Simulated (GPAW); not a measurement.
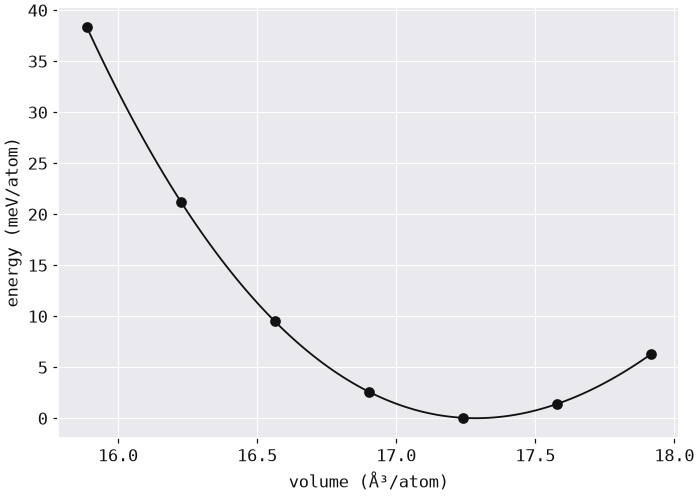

The figure shows the energy against volume.

Method: PAW DFT in plane waves, on a grid or in atomic orbitals, no spin polarisation; energies at scaled volumes of the given cell, shape and fractions fixed, counted from the fit's minimum, third-order Birch-Murnaghan fit (GPAW 26.7.0). Level: r2SCAN.

Q: For which of these solids was it computed?
A. Hf, Fm-3m (No. 225)
B. I, Cmce (No. 64)
C. SrO, Fm-3m (No. 225)

A: C, SrO: energy from 0.04 meV/atom to 38.39 meV/atom, V0 17.29 Å³/atom, B0 93.4 GPa. The others give: Hf, energy from 0.54 meV/atom to 62.11 meV/atom, V0 22.56 Å³/atom, B0 97.3 GPa; I, energy from 0.03 meV/atom to 50.07 meV/atom, V0 45.05 Å³/atom, B0 23 GPa.

For Hf, limits of the calculation: the fit and the printed pressures may not fully agree, or the minimum may lie near the end of the range.

For I, limits of the calculation: the fit and the printed pressures may not fully agree, or the minimum may lie near the end of the range; the atomic fractions, and in a volume scan the shape, are frozen while scaling, which makes layered, chain and framework solids too stiff.

For SrO, limits of the calculation: the fit and the printed pressures may not fully agree, or the minimum may lie near the end of the range.

Run times: 3 timed runs behind this (r2SCAN equation of state) took 1.8 to 8.8 min of wall time each, on 1 to 4 threads or MPI ranks of various AMD EPYC, Arm Neoverse and Intel Xeon processors. The hosts were shared with other jobs.
